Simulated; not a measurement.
Input structure:

```
CELL_PARAMETERS angstrom
5.86466 0.00000 0.00000
0.00000 5.86466 0.00000
0.00000 0.00000 5.86466
ATOMIC_POSITIONS crystal
Ni 0.50000 0.00000 0.00000
Ni 0.25000 0.75000 0.75000
Ni 0.25000 0.25000 0.75000
Sn 0.00000 0.00000 0.00000
Ni 0.50000 0.50000 0.50000
Ni 0.25000 0.25000 0.25000
Ni 0.25000 0.75000 0.25000
Sn 0.00000 0.50000 0.50000
Ni 0.00000 0.00000 0.50000
Ni 0.75000 0.75000 0.25000
Ni 0.75000 0.25000 0.25000
Sn 0.50000 0.00000 0.50000
Ni 0.00000 0.50000 0.00000
Ni 0.75000 0.25000 0.75000
Ni 0.75000 0.75000 0.75000
Sn 0.50000 0.50000 0.00000
```

**Work out the structure from the coordinates.**

The solid is Ni$_{3}$Sn. Space group Fm-3m (No. 225), lattice face-centred cubic. The prototype is D0₃ (BiF₃ or Fe₃Al type). One cell contains 12 Ni, 4 Sn, 16 atoms in all. Sn is coordinated by eight Ni in a cubic arrangement at 2.54 Å. Ni takes two kinds of site: 4b with eight Ni in a cubic arrangement at 2.54 Å; 8c with four Ni and four Sn in a cubic arrangement (2.54 Å to Ni, 2.54 Å to Sn). The bonds build a three-dimensional framework.

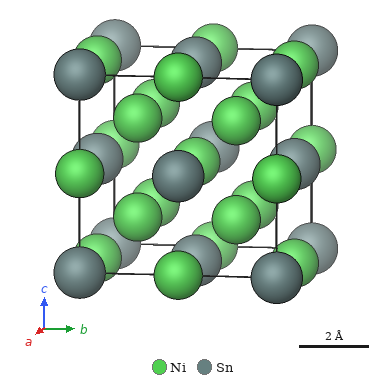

Spheres-only drawing of the structure, looking slightly off an axis. The parallelepiped is the conventional unit cell. Colours: nickel green, tin teal.

The structure was taken from a structure listed in the Materials Project. Earlier steps of the study may have refined or changed the cell and positions. The program was used for an electronic-structure calculation on it.

At this level of theory the cell isn't at rest (compressed, at 7 GPa), so its distances can differ from those at equilibrium, the more so the softer the solid.

Timing: the run behind this (4 atoms in its input) needed 37 s of wall time on one thread (processor not recorded). The program was a development build.
